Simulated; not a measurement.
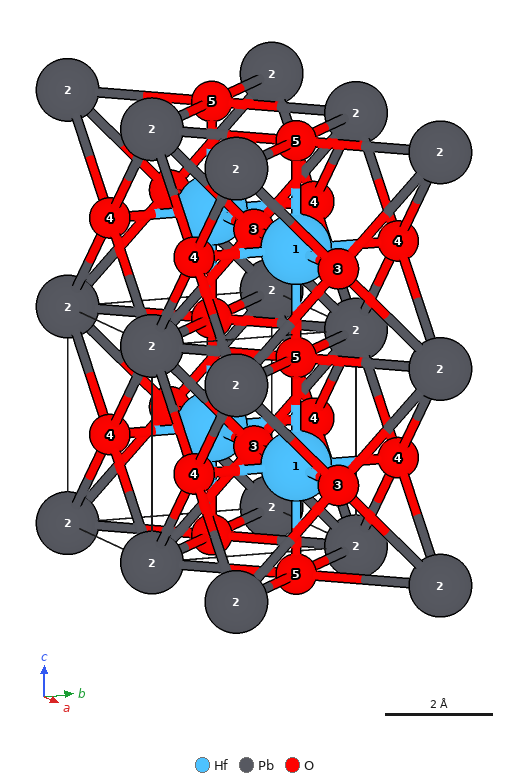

**Figure 1.** The input geometry (ball-and-stick view of the cell of the calculation, repeated 2 × 1 × 2, seen slightly off an axis; atoms are numbered from 1 in the order of the input).

## Band-structure calculation, with input and output: HfPbO₃

The run: band-structure calculation of HfPbO₃ (Pm-3m, 5 atoms in the cell). Method and program: DFT r2SCAN, scalar-relativistic, plane waves, PAW, no spin polarisation.

The structure derives from a Materials Project entry. Figures and captions count atoms from 1; the log counts them from 0 in places.

The program's output
```
scf.n_extra_bands = 12 over 29 filled bands (N_el = 58.0): the run solves 41 bands
Engine: dft, aarch64-unknown-linux-gnu
Pseudopotentials: kind: paw
Pseudopotential: Hf, paw, valence charge 26, recommended cutoff 500 eV (meta_gga), Hf.paw
Pseudopotential: Pb, paw, valence charge 14, recommended cutoff 500 eV (meta_gga), Pb.paw
Pseudopotential: O, paw, valence charge 6, recommended cutoff 500 eV (meta_gga), O.paw
Functional definition: r2SCAN
  parameter k0 = 0.174
  parameter k1 = 0.065
  parameter a1 = 4.9479
  exchange = r2scan_x(k0 = k0, k1 = k1, a1 = a1)
  correlation = r2scan_c
Crystal: 5 atoms, lattice volume = 70.564 Å³
Basis set: ecut = 500 eV, 1791 PW (Γ), exchange–correlation on 128×128×128 points (64 copies of the dense FFT grid, shifted against one another)
Bands: 41, of which v1, the nominal top of the filled ones, is band 29 counted from 1 (28 counted from 0)
Symmetry: 48 space group operations
Space group: Pm-3m (ITA 221), of the structure as read, at distance tolerance 4.1e-5 Å
k-points: 20 of 216
Non-local potential: Hf, projectors of the file, l = 0: 3, l = 1: 2, l = 2: 2, l = 3: 3
Non-local potential: Pb, projectors of the file, l = 0: 2, l = 1: 2, l = 2: 2, l = 3: 2
Non-local potential: O, projectors of the file, l = 0: 2, l = 1: 2, l = 2: 1
PAW form: soft (Blöchl's): semilocal exchange-correlation on the pseudo side does not see the compensation charge
PAW frozen core: Hf, regenerated for the run's functional (the file was generated under x = pbe(κ = 0.804, μ = 0.2195149727645171), c = pbe(β = 0.06672455060314922))
PAW frozen core: Pb, regenerated for the run's functional (the file was generated under x = pbe(κ = 0.804, μ = 0.2195149727645171), c = pbe(β = 0.06672455060314922))
PAW frozen core: O, regenerated for the run's functional (the file was generated under x = pbe(κ = 0.804, μ = 0.2195149727645171), c = pbe(β = 0.06672455060314922))
PAW one-centre angular grid: Hf, 974 points (default); XC on 160 Gauss nodes
PAW one-centre angular grid: Pb, 590 points (default); XC on 160 Gauss nodes
PAW one-centre angular grid: O, 302 points (default); XC on 160 Gauss nodes
Initial density: superposition of atomic densities (neutral atoms: chi_scale 0, normalization atom), corrected by the library's trained network
Initial wavefunctions: pseudopotential atomic-orbital guess
Functional: x = r2scan, c = r2scan; τ floored in thin density (d = 2e-4 eV/Å³)
SCF iter   1: F=—  HF=-29365.421378 eV  |F-HF|=—  |Δ(HF+E_count)|=         —  Δρ=9.85e-3  dr2=7.21e-2  dr2_τ=2.29e-1  ethr=1.77e-3  ⟨swp⟩=6.0  Hψ=3293  notcnv=0  defer=3
preconditioner: auto → Resta (q_TF=auto, 2.641 Å⁻¹)  ε∞=3.5  [insulator: Δε(μ)=3.054 eV  Ē_g=20.948 eV  σ=0.020 eV  W_gap=1.00  n_scr=26 (ndim 8)  ℏωp=33.1 eV  f_vac=0.006  D(μ)=0.00/eV (n_scr^D=0)  ε∞_Penn≈3.5]
SCF iter   2: F=—  HF=-29365.464777 eV  |F-HF|=—  |Δ(HF+E_count)|=   4.34e-2  Δρ=4.76e-3  dr2=1.18e-2  dr2_τ=1.98e-3  ethr=1.24e-4  ⟨swp⟩=2.0  Hψ=1689  notcnv=0  defer=114
SCF iter   3: F=—  HF=-29365.463079 eV  |F-HF|=—  |Δ(HF+E_count)|=   1.70e-3  Δρ=2.88e-3  dr2=3.52e-3  dr2_τ=3.62e-4  ethr=2.04e-5  ⟨swp⟩=2.0  Hψ=1172  notcnv=0  defer=114
SCF iter   4: F=—  HF=-29365.462591 eV  |F-HF|=—  |Δ(HF+E_count)|=   4.88e-4  Δρ=6.72e-4  dr2=4.64e-4  dr2_τ=8.09e-5  ethr=6.06e-6  ⟨swp⟩=2.0  Hψ=1171  notcnv=0  defer=114
SCF iter   5: F=—  HF=-29365.462513 eV  |F-HF|=—  |Δ(HF+E_count)|=   7.87e-5  Δρ=2.61e-4  dr2=2.63e-5  dr2_τ=3.88e-6  ethr=8.00e-7  ⟨swp⟩=2.0  Hψ=1160  notcnv=0  defer=114
SCF iter   6: F=—  HF=-29365.462515 eV  |F-HF|=—  |Δ(HF+E_count)|=   2.92e-6  Δρ=5.99e-5  dr2=1.97e-6  dr2_τ=2.31e-7  ethr=4.54e-8  ⟨swp⟩=2.0  Hψ=1150  notcnv=0  defer=114
SCF iter   7: F=—  HF=-29365.462516 eV  |F-HF|=—  |Δ(HF+E_count)|=   8.03e-7  Δρ=1.64e-5  dr2=1.85e-7  dr2_τ=1.83e-8  ethr=3.40e-9  ⟨swp⟩=2.0  Hψ=1206  notcnv=0  defer=114
SCF iter   8: F=-29365.462516 eV  HF=-29365.462516 eV  |F-HF|=8.43e-9  |Δ(HF+E_count)|=   2.28e-9  Δρ=4.14e-6  dr2=1.12e-8  dr2_τ=3.65e-10  ethr=1.72e-10  ⟨swp⟩=13.2  Hψ=5612  notcnv=0
SCF 1 converged in 8 iterations: F = -29365.462516 eV  dr2 = 1.12e-8
  greatest PAW one-centre occupation: 0.999 electrons in one spin orbital (limit 2), on the Hf atom at site 0 (counted from 0), in its partial waves of l = 3
```

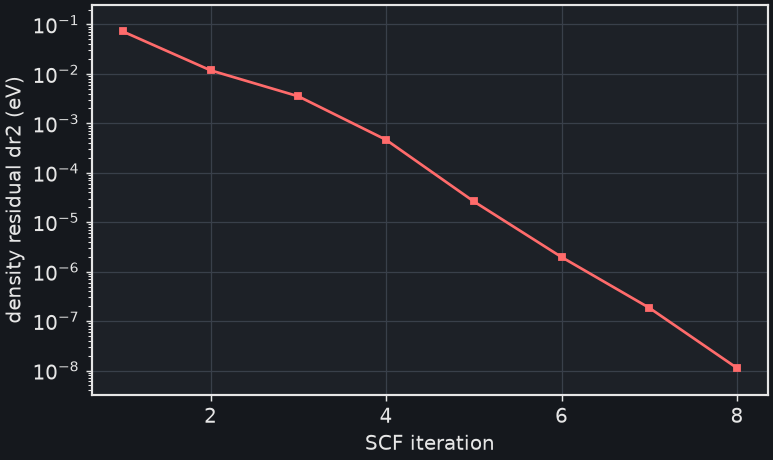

**Figure 2.** Convergence of the self-consistent field: density residual dr2 against the SCF iteration. The residual falls at every step.

```
NSCF: frozen V_eff on 86 k-points
NSCF: frozen V_eff on 35 k-points
SCF converged after 8 iterations
Free energy (F): -29365.462516 eV
Harris-Foulkes:  -29365.462516 eV  (|F-HF|=8.43e-9)
Internal energy: -29365.462516 eV  (E = F + TS)
E sigma→0 (E₀):  -29365.462516 eV
Fermi energy:    12.632053 eV
--- Per-component energies (eV) ---
  E_band       = -101.869867
  E_kinetic    = 1235.445492
  E_local      = -8202.055964  (includes V_loc(G=0)·N_el)
  E_nonlocal   = -753.243899
  E_hartree    = 3677.847654
  E_xc         = -713.962060
  E_vxc        = -757.429896  (∫ρ·V_xc dr)
  E_paw        = -17861.703819  (= ΣΔE_a)
  E_vpaw       = 974.604513  (= ΣTr[D̂ρ^β])
  E_aug_tail   = 0.002883  (compensation charges beyond the density's cutoff)
  E_vtau       = 45.110107  (kinetic-family band-sum trace: ∫τ·v_τ [+ j·A + Jᵃ·Aᵃ] dr)
  E_ewald      = -6748.984006
  E_core_change = 1.191202  (= ΣΔE_core)
  E_smearing   = -0.000000  (= −TS)
  E_closure    = -0.000000  (closes the sum)
  Σ components = -29365.462516   (vs F -29365.462516, Δ=0.00e0)
--- Forces (eV/Å), atoms counted from 1 ---
  atom   1  Hf    -0.00000000     0.00000000    -0.00000000
  atom   2  Pb    -0.00000000    -0.00000000     0.00000000
  atom   3  O      0.00000000    -0.00000000    -0.00000000
  atom   4  O      0.00000000     0.00000000     0.00000000
  atom   5  O     -0.00000000    -0.00000000     0.00000000
  max |Σ_I F_I| component: 9.47e-30 eV/Å
--- Stress (GPa, compression-positive) ---
       -0.036828      -0.000000       0.000000
       -0.000000      -0.036828       0.000000
        0.000000       0.000000      -0.036828
  P = ⅓ Tr σ = -0.0368 GPa (-0.368 kbar)
--- Band table (eV; the first three rows and the last of 20) ---
  k-point 0: bands = ["-50.1736", "-18.3043", "-18.3043", "-18.3043", "-6.9289", "-6.2292", "-6.2292", "-5.0789", "-5.0789", "-5.0789", "-4.9965", "-4.9965", "1.4771", "1.4771", "1.4771", "1.5285", "1.5285", "1.5285", "1.5356", "5.0398", "8.4278", "8.4278", "8.4278", "10.1539", "10.1539", "10.1539", "10.7512", "10.7512", "10.7512", "15.9799", "15.9799", "15.9799", "18.2824", "18.2824", "18.2824", "20.2865", "20.2865", "21.6341", "21.6341", "22.5855", "28.8812"]
  k-point 1: bands = ["-50.1734", "-18.3471", "-18.3031", "-18.3031", "-6.8159", "-6.2008", "-6.1008", "-5.0842", "-5.0842", "-5.0784", "-5.0279", "-4.9834", "1.4787", "1.4787", "1.4937", "1.5282", "1.5312", "1.5312", "1.5356", "4.7826", "8.4820", "8.4820", "8.5223", "9.9648", "9.9648", "10.0943", "10.2174", "10.6984", "10.6984", "15.9933", "16.4662", "16.4662", "16.9374", "18.1906", "18.1906", "20.3851", "21.2331", "21.9081", "22.2448", "23.8827", "27.9979"]
  k-point 2: bands = ["-50.1730", "-18.4307", "-18.3008", "-18.3008", "-6.6508", "-6.1386", "-5.7700", "-5.0958", "-5.0949", "-5.0949", "-5.0775", "-4.9421", "1.4815", "1.4815", "1.5277", "1.5355", "1.5371", "1.5371", "1.5376", "4.3813", "7.6102", "8.5912", "8.5912", "9.5807", "9.5807", "9.9801", "10.5680", "10.6935", "10.6935", "15.0637", "16.0206", "16.9884", "16.9884", "18.4997", "18.4997", "20.5115", "22.2791", "22.6519", "23.4211", "26.6438", "26.8587"]
  k-point 19: bands = ["-50.1714", "-18.4602", "-18.4602", "-18.4602", "-5.6926", "-5.6926", "-5.6926", "-5.0519", "-5.0519", "-4.7056", "-4.7056", "-4.7056", "1.5288", "1.5492", "1.5492", "1.5492", "1.6192", "1.6192", "1.6192", "5.3386", "6.5709", "6.5709", "6.5709", "6.6956", "7.1785", "7.1785", "11.1206", "11.1206", "11.1206", "17.5098", "17.5098", "17.5098", "19.8443", "19.8443", "19.8443", "22.6359", "22.6359", "22.6359", "25.7351", "25.7351", "26.3971"]
--- Löwdin populations: 5 sites ---
  site symbol       q [e]
     0     Hf     24.6263
     1     Pb     12.9040
     2      O      6.7640
     3      O      6.7640
     4      O      6.7640
  spilling = 0.003064 (of n_electrons = 58.000000)
--- Bader charges: 5 sites ---
  site symbol  charge [e]  shift [e]
     0     Hf      2.7091     0.0067
     1     Pb      1.4069     0.0000
     2      O     -1.3720     0.0022
     3      O     -1.3720     0.0022
     4      O     -1.3720     0.0022
  estimated error of the sums over rays = 3.3e-4 e
```

File bader_charges.tsv
```
# site	symbol	x_ang	y_ang	z_ang	partial_charge_e	electrons	volume_ang3	relative_density_drop	shared_charge_e	partial_wave_shift_e
# quadrature_error_electrons = 3.3e-4
0	Hf	2.0662	2.0662	2.0662	2.70911	69.29089	9.52	-	2.70911	0.00668
1	Pb	0.0000	0.0000	0.0000	1.40694	80.59306	20.92	-	1.40694	0.00000
2	O	0.0000	2.0662	2.0662	-1.37202	9.37202	13.38	-	-1.37202	0.00223
3	O	2.0662	0.0000	2.0662	-1.37202	9.37202	13.38	-	-1.37202	0.00223
4	O	2.0662	2.0662	0.0000	-1.37202	9.37202	13.38	-	-1.37202	0.00223
```

File populations.tsv
```
# site	symbol	l	j	q
# orbitals = lowdin
# n_electrons = 58.000000
# spilling = 0.003064
0	Hf	0_5S	-	1.964860
0	Hf	0_6S	-	0.445334
0	Hf	1_5P	-	5.984871
0	Hf	2_5D	-	2.234253
0	Hf	3_4F	-	13.997001
1	Pb	0_6S	-	1.917637
1	Pb	1_6P	-	0.991682
1	Pb	2_5D	-	9.994655
2	O	0_2S	-	1.745629
2	O	1_2P	-	5.018375
3	O	0_2S	-	1.745629
3	O	1_2P	-	5.018375
4	O	0_2S	-	1.745629
4	O	1_2P	-	5.018375
```

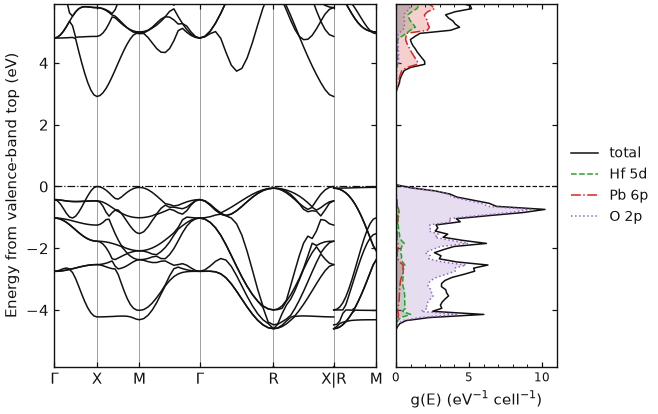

**Figure 3.** Band structure along Γ–X–M–Γ–R–X|R–M and density of states (projected on Löwdin-orthogonalised atomic shells), with energies from the valence-band top. There is a gap of 2.91 eV on this path, direct, at X.

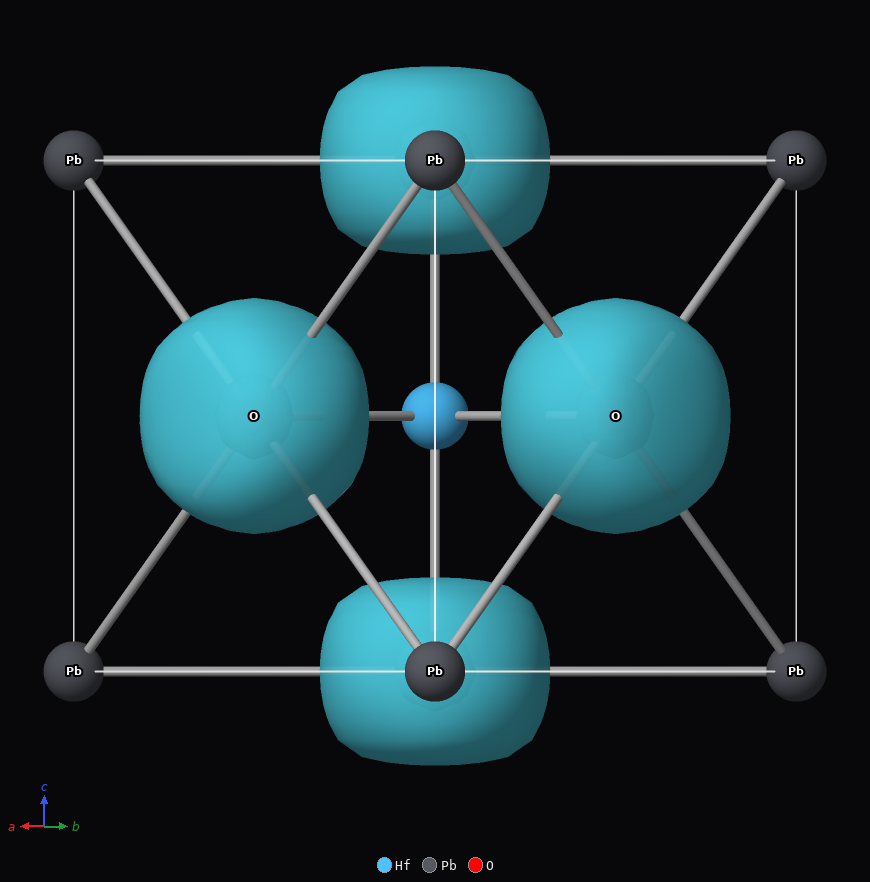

**Figure 4.** Isosurface of the electron localisation function at 0.65 (cyan), seen along [110]. Core shells and regions of very low density are left out. Sticks mark near contacts. The outline is the cell set on symmetry axes. Values along some short contacts: Hf–O (2.07 Å): the ELF peaks at about 0.85 in the valence shell of O, 0.6 Å from its nucleus, and drops to about 0.15 between the two atoms. In a PAW calculation such maps are meaningful between the atoms, not at the nuclei.

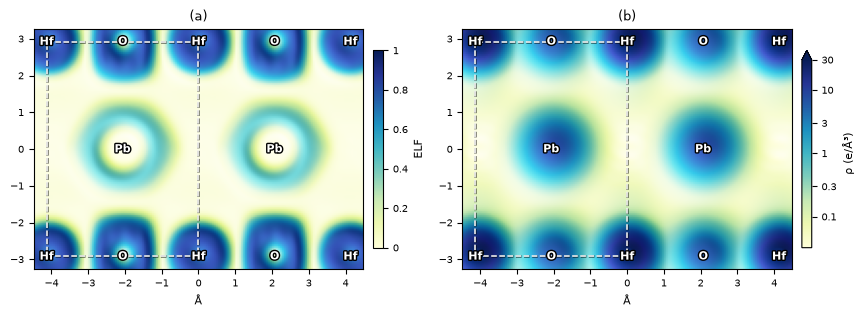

**Figure 5.** (a) ELF; (b) valence charge density (pseudo) on the (110) plane of the conventional cell. The section cuts through Hf, Pb and O sites. Hf–O (2.07 Å): ρ is about 0.79 e/Å³ halfway; the ELF peaks at about 0.85 in the valence shell of O, 0.6 Å from its nucleus, and drops to about 0.15 between the two atoms. Away from the nuclei the density in this plane falls to 0.03 e/Å³ at its lowest. The strong features right at Hf lie inside the PAW spheres (semicore, d or f shells) and say nothing about bonding.

The run was set up as follows.

The input
```yaml
crystal:
  lattice:
    - [4.1323272581, 0.0, 0.0]
    - [0.0, 4.1323272581, 0.0]
    - [0.0, 0.0, 4.1323272581]
  atoms:
    - { symbol: Hf, position: [0.5, 0.5, 0.5] }
    - { symbol: Pb, position: [0.0, 0.0, 0.0] }
    - { symbol: O, position: [0.0, 0.5, 0.5] }
    - { symbol: O, position: [0.5, 0.0, 0.5] }
    - { symbol: O, position: [0.5, 0.5, 0.0] }
basis:
  ecutwfc: 500
kpoints:
  mp_grid: { grid: [6, 6, 6] }
  band_path:
    path:
      - [[0.0, 0.0, 0.0], [0.0, 0.5, 0.0], [0.5, 0.5, 0.0], [0.0, 0.0, 0.0], [0.5, 0.5, 0.5], [0.0, 0.5, 0.0]]
      - [[0.5, 0.5, 0.5], [0.5, 0.5, 0.0]]
    npoints: 14
hamiltonian:
  xc: r2scan
scf:
  occupations: { method: gaussian, width: 0.02 }
  n_extra_bands: 12
output:
  forces: true
  stress: true
  eigenvalues: true
  populations: true
  dos: { projected: true, de: 0.02, nscf_kmesh: { grid: [9, 9, 9] } }
  bader: true
  write_density: true
  write_potential: true
  elf: true
  volumetric_format: npy
```

Launch command:
```bash
dft run input.yaml --threads 2 --pin off --max-ram 5120MiB --backend cpu --events-out ev --progress --plain --runs-dir out
```

Results in brief

| quantity | value |
| --- | --- |
| outcome | converged |
| space group (tolerance 0.01 Å) | Pm-3m (221) |
| electrons treated | 58 |
| free energy | −29365.4625 eV |
| Fermi energy | 12.632 eV |
| gap on the k-point mesh | 2.91 eV |
| gap on the band path | 2.91 eV |
| pressure | −0.04 GPa |
| largest force (length of the vector) | under 0.001 eV/Å |
| hardware | 2 threads of Arm Neoverse V1, 24 GiB of memory available, shared host |
| wall time | 29 s (CPU time 57 s) |
| peak memory | 0.55 GiB |

Spin–orbit coupling is left out, which matters for Hf and Pb.
